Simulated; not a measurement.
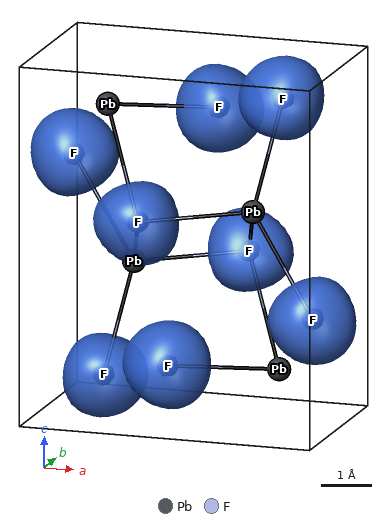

Figure. PbF₂. Isosurface of the ELF at 0.6 (blue), seen slightly off an axis. Core shells and regions of very low density are left out. Sticks mark near contacts.

Space group Pnma; changed on purpose from its base cell (volume × 0.91, shape and atoms relaxed); computed pressure about 7 GPa in this cell.

Method: DFT PBEsol, scalar-relativistic, plane waves, PAW.

Core electrons are frozen (PAW), and the valence fields are smoothed inside the atomic spheres.

Q: Describe the localisation domains.

A: The ELF exceeds this value in eight regions wrapped around F (the valence shell of each), counted in one cell of 12 atoms. Regions shared between cells count once.

Values along some short contacts:
Pb–F (2.40 Å): the ELF is about 0.15 at the midpoint: no localised pair shows between them. Pb–F (2.47 Å): the ELF is about 0.15 at the midpoint; no shared electron pair shows on this line.

Q: Metal or insulator at this level of theory?

A: It is gapped, with a Kohn–Sham gap of 3.9 eV on the k-point mesh (the band edges may lie off the mesh, which would make the gap smaller).

The PBEsol fixed-volume relaxation behind this (12 atoms in its input) took 52 s on 4 threads of Arm Neoverse V2, with a peak memory of 0.78 GiB. Command: `dft run input.yaml --threads 4 --pin off --max-ram 10240MiB --backend cpu --events-out ev --progress --plain --runs-dir out`. The host was shared, so the time is rough. The program was a development build.
